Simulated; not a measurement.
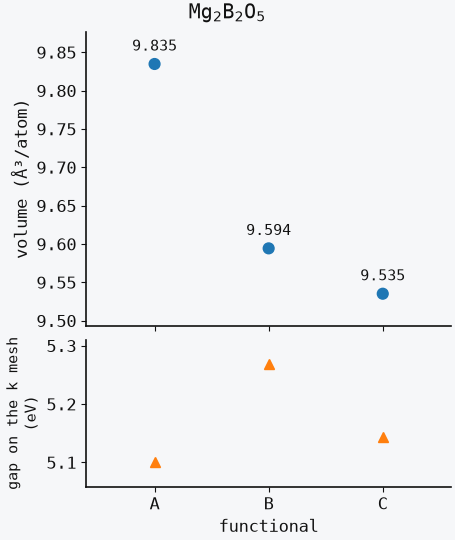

The figure shows the volume by functional, with the gap on the k mesh below, for Mg₂B₂O₅, space group P-1 (No. 2). The labels are replaced by letters. In alphabetical order the cases are: PBE; PBE+D3(BJ); PBEsol.

The cell holds 18 atoms.

Calculation: volume and cell lengths of one structure relaxed by several density functionals; plane waves with PAW datasets, Γ-centred k mesh. All runs: no spin polarisation.

- occupations: Gaussian
- smearing width: 0.02 eV

The space group named is that of the starting cell.

Which letter stands for which functional?

A: PBE (9.83 Å³/atom); B: PBE+D3(BJ) (9.59 Å³/atom); C: PBEsol (9.54 Å³/atom).

Cost: 3 of the runs behind this (inputs of 18 atoms) needed 2.4 to 2.9 min of wall time each, on 4 threads of Arm Neoverse V1. The hosts were shared with other jobs. The program was a development build.
